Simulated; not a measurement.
## Single-point calculation, with input and output: Al₈BP₈ (charge +1)

System: Al₈BP₈ (defect cell, 17 atoms in the cell, total charge +1).
Method: DFT, PBE, plane waves, PAW, no spin polarisation.

The structure derives from a Materials Project entry. Figures and captions count atoms from 1; the log counts them from 0 in places.

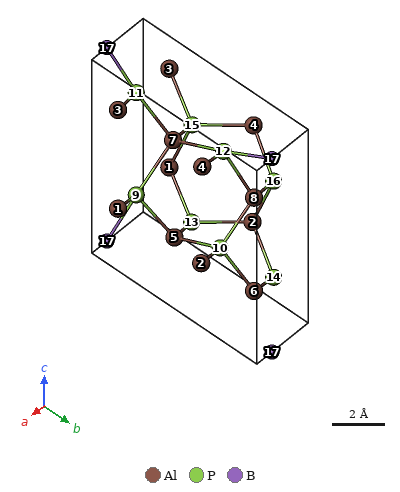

The structure (ball-and-stick view of the cell of the calculation, seen slightly off an axis; atoms are numbered from 1 in the order of the input).

Input
```yaml
crystal:
  lattice:
    - [0.0, 0.0, -6.38084243]
    - [3.8876224258, -6.7335595621, 0.0]
    - [-7.7752448516, 0.0, 0.0]
  atoms:
    - { symbol: Al, position: [1.0138136276, 0.1632067348, 0.3264134696] }
    - { symbol: Al, position: [1.0124321866, 0.6666666667, 0.3333333333] }
    - { symbol: Al, position: [1.0138136276, 0.1632067348, 0.8367932652] }
    - { symbol: Al, position: [1.0138136276, 0.6735865304, 0.8367932652] }
    - { symbol: Al, position: [0.4994753793, 0.3451666882, 0.1725833441] }
    - { symbol: Al, position: [0.4994753793, 0.8274166559, 0.1725833441] }
    - { symbol: Al, position: [0.4885802633, 0.3333333333, 0.6666666667] }
    - { symbol: Al, position: [0.4994753793, 0.8274166559, 0.6548333118] }
    - { symbol: P, position: [0.6395473684, 0.1571269941, 0.3142539881] }
    - { symbol: P, position: [0.6412472745, 0.6666666667, 0.3333333333] }
    - { symbol: P, position: [0.6395473684, 0.1571269941, 0.8428730059] }
    - { symbol: P, position: [0.6395473684, 0.6857460119, 0.8428730059] }
    - { symbol: P, position: [0.1324440404, 0.3354714704, 0.1677357352] }
    - { symbol: P, position: [0.1324440404, 0.8322642648, 0.1677357352] }
    - { symbol: P, position: [0.117113922, 0.3333333333, 0.6666666667] }
    - { symbol: P, position: [0.1324440404, 0.8322642648, 0.6645285296] }
    - { symbol: B, position: [0.7062136778, 0.0, 0.0] }
  host:
    lattice:
      - [3.8876224258, 0.0, 0.0]
      - [-1.9438112129, 3.366779781, 0.0]
      - [0.0, 0.0, 6.38084243]
    atoms:
      - { symbol: Al, position: [0.3333333333, 0.6666666667, 4.68389e-05] }
      - { symbol: Al, position: [0.6666666667, 0.3333333333, 0.5000468389] }
      - { symbol: P, position: [0.3333333333, 0.6666666667, 0.3749531611] }
      - { symbol: P, position: [0.6666666667, 0.3333333333, 0.8749531611] }
total_charge: 1
basis:
  ecutwfc: "450 eV"
  xc_grid: 2
kpoints:
  mp_grid: { grid: [2, 2, 2], shift: [0.0, 0.0, 0.0] }
hamiltonian:
  xc: pbe
scf:
  occupations: { method: gaussian, width: 0.01 }
  n_extra_bands: 32
output:
  forces: true
  eigenvalues: true
```

Machine: 4 threads of Intel Xeon @ 2.70GHz, 189 GiB of memory available, shared host.

Launch command:
```bash
dft run input.yaml --threads 4 --pin off --max-ram 10240MiB --backend cpu --events-out ev --progress --plain --runs-dir out
```

What the program printed
```
scf.n_extra_bands = 32 over 33 filled bands (N_el = 66.0): the run solves 65 bands
Engine: dft, x86_64-unknown-linux-gnu
Pseudopotentials: kind: paw
Pseudopotential: Al, paw, valence charge 3, recommended cutoff 420 eV (normal), Al.paw
Pseudopotential: P, paw, valence charge 5, recommended cutoff 420 eV (normal), P.paw
Pseudopotential: B, paw, valence charge 3, recommended cutoff 420 eV (normal), B.paw
Functional definition: PBE
  parameter kappa = 0.804
  parameter beta = 0.06672455060314922
  exchange = pbe_x(kappa = kappa, mu = beta*pi^2/3)
  correlation = pbe_c(beta = beta)
Crystal: 17 atoms, lattice volume = 334.069 Å³
Basis set: ecut = 450 eV, 7253 PW (Γ), exchange–correlation on 90×108×108 points (8 copies of the dense FFT grid, shifted against one another)
Bands: 65, of which v1, the nominal top of the filled ones, is band 33 counted from 1 (32 counted from 0)
Symmetry: 6 space group operations
Space group: P3m1 (ITA 156), of the structure as read, at distance tolerance 6.9e-5 Å
k-points: 4 of 8
Non-local potential: Al, projectors of the file, l = 0: 2, l = 1: 2, l = 2: 1
Non-local potential: P, projectors of the file, l = 0: 2, l = 1: 2, l = 2: 2
Non-local potential: B, projectors of the file, l = 0: 2, l = 1: 2, l = 2: 1
PAW form: soft (Blöchl's): semilocal exchange-correlation on the pseudo side does not see the compensation charge
PAW one-centre angular grid: Al, 110 points (default); XC on 64 Gauss nodes
PAW one-centre angular grid: P, 110 points (default); XC on 64 Gauss nodes
PAW one-centre angular grid: B, 110 points (default); XC on 64 Gauss nodes
Initial density: superposition of atomic densities (neutral atoms scaled as one to the charged cell's electrons: chi_scale 0, normalization atom), corrected by the library's trained network
Initial wavefunctions: pseudopotential atomic-orbital guess
Functional: x = pbe(κ = 0.804, μ = 0.2195149727645171), c = pbe(β = 0.06672455060314922)
SCF iter   1: F=—  HF=-10513.513801 eV  |F-HF|=—  |Δ(HF+E_count)|=         —  Δρ=6.30e-3  dr2=2.78e-1  ethr=1.77e-3  ⟨swp⟩=8.5  Hψ=1547  notcnv=0  defer=30
preconditioner: auto → Resta (q_TF=auto, 2.082 Å⁻¹)  ε∞=3.9  [insulator: Δε(μ)=0.391 eV  Ē_g=9.737 eV  σ=0.010 eV  W_gap=1.00  n_scr=46 (ndim 8)  ℏωp=16.5 eV  f_vac=0.000  D(μ)=0.00/eV (n_scr^D=0)  ε∞_Penn≈3.9]
SCF iter   2: F=—  HF=-10513.437566 eV  |F-HF|=—  |Δ(HF+E_count)|=   7.62e-2  Δρ=2.69e-3  dr2=5.14e-2  ethr=4.21e-4  ⟨swp⟩=2.5  Hψ=375  notcnv=0  defer=96
SCF iter   3: F=—  HF=-10513.424847 eV  |F-HF|=—  |Δ(HF+E_count)|=   1.27e-2  Δρ=6.87e-4  dr2=3.50e-3  ethr=7.79e-5  ⟨swp⟩=3.0  Hψ=293  notcnv=0  defer=106
SCF iter   4: F=—  HF=-10513.424752 eV  |F-HF|=—  |Δ(HF+E_count)|=   9.52e-5  Δρ=3.31e-4  dr2=8.33e-4  ethr=5.30e-6  ⟨swp⟩=3.0  Hψ=305  notcnv=0  defer=106
SCF iter   5: F=—  HF=-10513.424788 eV  |F-HF|=—  |Δ(HF+E_count)|=   3.67e-5  Δρ=8.67e-5  dr2=4.88e-5  ethr=1.26e-6  ⟨swp⟩=2.0  Hψ=222  notcnv=0  defer=106
SCF iter   6: F=—  HF=-10513.425090 eV  |F-HF|=—  |Δ(HF+E_count)|=   3.02e-4  Δρ=2.62e-5  dr2=4.61e-6  ethr=7.40e-8  ⟨swp⟩=2.0  Hψ=368  notcnv=0  defer=106
SCF iter   7: F=—  HF=-10513.425095 eV  |F-HF|=—  |Δ(HF+E_count)|=   4.67e-6  Δρ=6.77e-6  dr2=2.83e-7  ethr=6.98e-9  ⟨swp⟩=2.0  Hψ=286  notcnv=0  defer=106
SCF iter   8: F=-10513.425095 eV  HF=-10513.425095 eV  |F-HF|=5.99e-9  |Δ(HF+E_count)|=   2.94e-7  Δρ=1.74e-6  dr2=2.20e-8  ethr=1.52e-10  ⟨swp⟩=16.5  Hψ=1930  notcnv=0
SCF 1 converged in 8 iterations: F = -10513.425095 eV  dr2 = 2.20e-8
  greatest PAW one-centre occupation: 0.781 electrons in one spin orbital (limit 2), on the P atom at site 11 (counted from 0), in its partial waves of l = 0
```

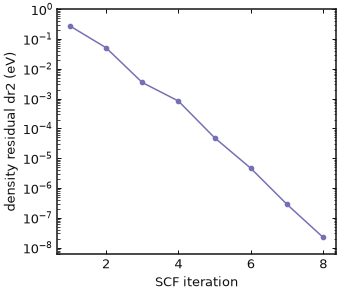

Convergence of the self-consistent field: density residual dr2 against the SCF iteration. The residual falls at every step.

```
SCF converged after 8 iterations
Free energy (F): -10513.425095 eV
Harris-Foulkes:  -10513.425095 eV  (|F-HF|=5.99e-9)
Internal energy: -10513.425095 eV  (E = F + TS)
E sigma→0 (E₀):  -10513.425095 eV
Fermi energy:    6.105765 eV
--- Per-component energies (eV) ---
  E_band       = 39.036585
  E_kinetic    = 778.055211
  E_local      = -733.859005  (includes V_loc(G=0)·N_el)
  E_nonlocal   = 366.900708
  E_hartree    = 231.704756
  E_xc         = -832.547818
  E_vxc        = -743.290695  (∫ρ·V_xc dr)
  E_paw        = -8372.196838  (= ΣΔE_a)
  E_vpaw       = -92.178421  (= ΣTr[D̂ρ^β])
  E_aug_tail   = 0.000000  (compensation charges beyond the density's cutoff)
  E_ewald      = -1951.482111
  E_smearing   = -0.000000  (= −TS)
  E_closure    = -0.000000  (closes the sum)
  E_deformation_potential = 12.207236  (in the stress; not in F)
  Σ components = -10513.425095   (vs F -10513.425095, Δ=0.00e0)
--- Forces (eV/Å), atoms counted from 1 ---
  atom   1  Al    -0.00108241    -0.00062493     0.00029951
  atom   2  Al     0.00000000     0.00000000    -0.00113505
  atom   3  Al     0.00108241    -0.00062493     0.00029951
  atom   4  Al     0.00000000     0.00124986     0.00029951
  atom   5  Al     0.00000000     0.00259714    -0.00308141
  atom   6  Al     0.00224919    -0.00129857    -0.00308141
  atom   7  Al     0.00000000    -0.00000000     0.00080317
  atom   8  Al    -0.00224919    -0.00129857    -0.00308141
  atom   9  P      0.00704491     0.00406738    -0.00704159
  atom  10  P      0.00000000     0.00000000    -0.00265666
  atom  11  P     -0.00704491     0.00406738    -0.00704159
  atom  12  P      0.00000000    -0.00813476    -0.00704159
  atom  13  P      0.00000000     0.00172025    -0.00067644
  atom  14  P      0.00148978    -0.00086013    -0.00067644
  atom  15  P      0.00000000     0.00000000     0.00900530
  atom  16  P     -0.00148978    -0.00086013    -0.00067644
  atom  17  B      0.00000000     0.00000000     0.02545248
  max |Σ_I F_I| component: 3.05e-5 eV/Å
--- Band table (eV) ---
  k-point 0: bands = ["-6.8242", "-5.1776", "-5.1010", "-5.1010", "-4.6956", "-4.1680", "-4.1573", "-4.1573", "-1.2930", "-0.5212", "-0.3247", "-0.3247", "0.2833", "0.7145", "0.7145", "1.4527", "1.4527", "1.6650", "2.4251", "2.4412", "2.4412", "3.0183", "3.1586", "3.1586", "3.9304", "3.9304", "4.1915", "4.1915", "4.3278", "4.7695", "4.8340", "5.0386", "5.0386", "6.5901", "7.0923", "7.0923", "7.4491", "8.1152", "8.1152", "8.1481", "8.4286", "8.6657", "8.6657", "9.1959", "9.1959", "9.7105", "9.7105", "9.8057", "9.8766", "10.4765", "10.4765", "10.7898", "11.2732", "11.3604", "11.3604", "11.8919", "11.8953", "11.8953", "12.3868", "12.3868", "12.6059", "12.6059", "12.7251", "13.3127", "13.3127"]
  k-point 1: bands = ["-6.5583", "-5.8098", "-5.1499", "-5.0036", "-4.5572", "-4.3810", "-4.1233", "-4.0786", "-0.7161", "-0.2645", "0.0436", "0.0679", "0.2030", "0.8780", "1.0553", "1.2919", "1.7105", "1.8267", "1.9416", "1.9613", "2.5340", "2.6439", "2.8271", "2.9528", "3.2439", "3.3763", "3.3900", "3.5378", "4.1286", "4.4058", "4.4707", "4.7041", "5.6037", "6.6225", "7.2692", "7.7186", "8.3990", "8.4735", "8.9462", "9.0226", "9.3910", "9.5495", "9.6611", "10.0104", "10.1103", "10.1222", "10.2870", "10.3473", "10.5027", "10.6177", "10.7780", "10.9000", "10.9067", "11.1010", "11.1096", "11.1601", "11.9312", "11.9860", "12.0478", "12.2487", "12.2551", "12.3351", "12.3744", "12.5396", "12.6007"]
  k-point 2: bands = ["-6.5591", "-5.6034", "-4.9223", "-4.9223", "-4.6749", "-4.3454", "-4.3454", "-4.2651", "-1.5673", "-0.4325", "-0.4325", "-0.3675", "-0.1271", "-0.1271", "1.4669", "1.8974", "2.3315", "2.3315", "2.6958", "3.3711", "3.3711", "3.4649", "3.4798", "3.5359", "3.5359", "3.6476", "3.6500", "3.6500", "4.3815", "4.3815", "4.7236", "4.7236", "4.7753", "6.2996", "7.2149", "7.2149", "7.6192", "7.6556", "7.6556", "8.0647", "8.0647", "8.2485", "8.3994", "8.5576", "8.5576", "8.5830", "8.8346", "8.8346", "9.9780", "9.9780", "10.3499", "11.4146", "11.4146", "11.4732", "11.9883", "12.1135", "12.1135", "12.1300", "12.2125", "12.4312", "13.5639", "13.5639", "13.7996", "13.7996", "13.8669"]
  k-point 3: bands = ["-6.3744", "-5.3774", "-5.1160", "-5.0479", "-4.9456", "-4.6594", "-4.3732", "-4.3182", "-0.7525", "-0.0117", "0.0793", "0.1864", "0.2800", "0.9743", "1.1266", "1.3500", "1.4237", "1.7682", "2.3646", "2.4135", "2.8272", "3.0045", "3.0652", "3.2288", "3.3406", "3.5980", "3.6381", "3.6562", "3.7843", "3.9574", "4.0586", "4.1468", "5.9116", "6.8577", "7.1740", "8.1280", "8.1925", "8.2707", "8.3575", "8.3956", "8.7988", "9.0497", "9.1549", "9.6002", "9.8042", "9.9148", "10.0526", "10.0774", "10.1533", "10.3892", "10.9349", "11.0110", "11.1011", "11.2540", "11.4072", "11.4420", "11.5862", "11.6245", "11.6655", "11.7321", "11.9462", "12.0288", "12.0591", "12.2504", "12.7044"]
```

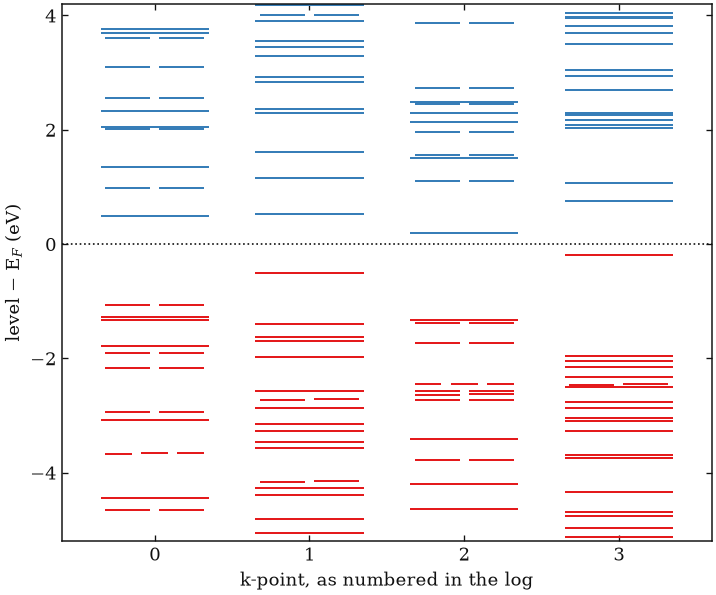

Kohn–Sham levels near the Fermi level (dotted) at the few k-points that the log prints; levels within 0.02 eV of each other stand side by side. Among these points the highest filled and lowest empty levels are 0.39 eV apart, which is the gap on the mesh.

Results in brief

- outcome: converged
- electrons treated: 66
- free energy: −10513.4251 eV
- Fermi energy: 6.106 eV
- gap on the k-point mesh: 0.39 eV
- largest force (length of the vector): 0.025 eV/Å
- wall time: 2.3 s (CPU time 6.7 s)
- peak memory: 0.78 GiB

Notes

Settings chosen away from the usual ones: scf.n_extra_bands set to 32; basis.ecutwfc set to 450 eV (from 420).
